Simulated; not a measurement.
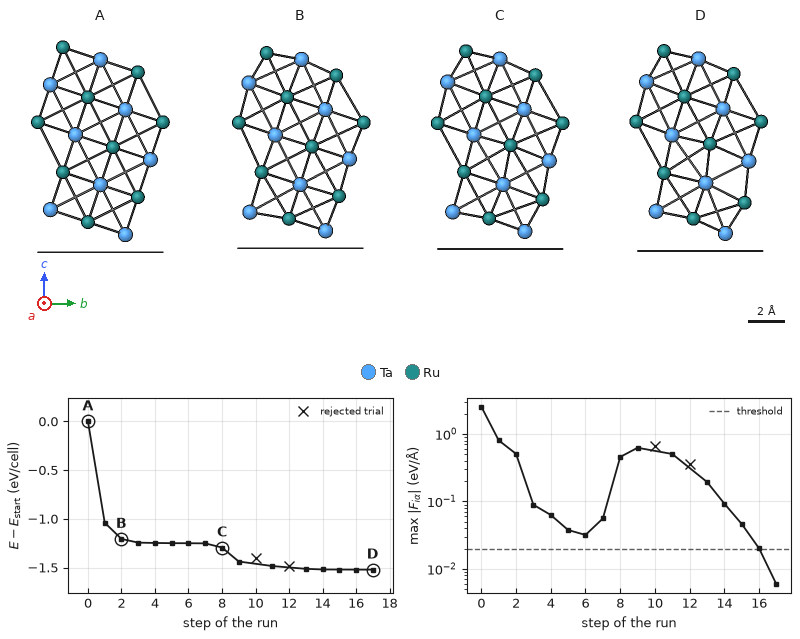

Frames of a relaxation of a slab of composition TaRu (cut from the Pm-3m phase), marked on the history of the run. A ball-and-stick model of the 2 × 1 repeat of the cell, outlined in the plane, without the vacuum, seen along the a axis.

The slab is the (2 1 0) face of TaRu.

Method: DFT PBE, scalar-relativistic, plane waves, PAW.

The input:
```yaml
crystal:
  lattice:
    - [3.1736664283, 0.0, 0.0]
    - [0.0, 7.0965338715, 0.0]
    - [0.0, 0.0, 25.6448008073]
  atoms:
    - { symbol: Ta, position: [0.5, 0.7, 0.2924569411] }
    - { symbol: Ru, position: [0.0, 0.4, 0.320129349] }
    - { symbol: Ta, position: [0.5, 0.1, 0.3478017568] }
    - { symbol: Ru, position: [0.0, 0.8, 0.3754741647] }
    - { symbol: Ta, position: [0.5, 0.5, 0.4031465725] }
    - { symbol: Ru, position: [0.0, 0.2, 0.4308189804] }
    - { symbol: Ta, position: [0.5, 0.9, 0.4584913882] }
    - { symbol: Ru, position: [0.0, 0.6, 0.4861637961] }
    - { symbol: Ta, position: [0.5, 0.3, 0.5138362039] }
    - { symbol: Ru, position: [0.0, 0.0, 0.5415086118] }
    - { symbol: Ta, position: [0.5, 0.7, 0.5691810196] }
    - { symbol: Ru, position: [0.0, 0.4, 0.5968534275] }
    - { symbol: Ta, position: [0.5, 0.1, 0.6245258353] }
    - { symbol: Ru, position: [0.0, 0.8, 0.6521982432] }
    - { symbol: Ta, position: [0.5, 0.5, 0.679870651] }
    - { symbol: Ru, position: [0.0, 0.2, 0.7075430589] }
basis:
  ecutwfc: 420
kpoints:
  mp_grid: { grid: [11, 5, 1] }
hamiltonian:
  xc: pbe
scf:
  occupations: { method: gaussian, width: 0.1 }
output:
  forces: true
  eigenvalues: true
  write_density: true
  write_potential: true
  elf: true
  volumetric_format: npy
relax:
  adjacent_minimum: "off"
  f_tol: 0.02
  max_steps: 60
efield:
  axis: 3
  dipole_correction: true
  ramp_width: 0.04
```

Launched with:
```bash
dft run input.yaml --threads 8 --pin off --max-ram 15360MiB --backend cpu --events-out ev --progress --plain --runs-dir out
```

Q: What happens along the run?

A: Over 15 accepted moves (17 points after the start) the energy falls by 1.520 eV per cell of the calculation. The largest force component goes from 2.5 to 0.0059 eV/Å. The line search rejected the trial steps at points 10, 12 of the run, counted from 0. Ru4 moves most relative to the layer's centre: 0.50 Å at 50° to the normal (−c side). By element the largest moves are Ru 0.50 Å, Ta 0.34 Å. The cell doesn't change. Near-neighbour distances that change, for instance: Ru4–Ru8 3.174 → 3.887 Å, Ta5–Ta7 3.174 → 2.746 Å, Ru12–Ru16 3.174 → 2.842 Å, Ta1–Ta3 3.174 → 3.407 Å. The run took 11 min on 8 threads of Arm Neoverse V2, with other jobs on the host, peak memory 3.5 GiB. From step 0 to 2: Ru16 moves most (0.39 Å), energy −1.206 eV per cell of the calculation. From step 2 to 8: Ru4 moves most (0.27 Å), energy −88.3 meV per cell of the calculation. From step 8 to 17: Ru2 moves most (0.24 Å), energy −0.227 eV per cell of the calculation.

| step | E − E(0), meV/atom | largest force component, eV/Å | note |
| --- | --- | --- | --- |
| 0 | 0.00 | 2.5444 |  |
| 1 | -64.94 | 0.8052 |  |
| 2 | -75.35 | 0.5079 |  |
| 3 | -77.73 | 0.0893 |  |
| 4 | -77.93 | 0.0630 |  |
| 5 | -78.06 | 0.0377 |  |
| 6 | -78.10 | 0.0318 |  |
| 7 | -78.19 | 0.0558 |  |
| 8 | -80.87 | 0.4570 |  |
| 9 | -89.83 | 0.6249 |  |
| 10 | -87.58 | 0.6612 | rejected |
| 11 | -92.72 | 0.5048 |  |
| 12 | -92.66 | 0.3631 | rejected |
| 13 | -94.52 | 0.1942 |  |
| 14 | -94.93 | 0.0926 |  |
| 15 | -94.97 | 0.0462 |  |
| 16 | -95.02 | 0.0201 |  |
| 17 | -95.03 | 0.0059 |  |
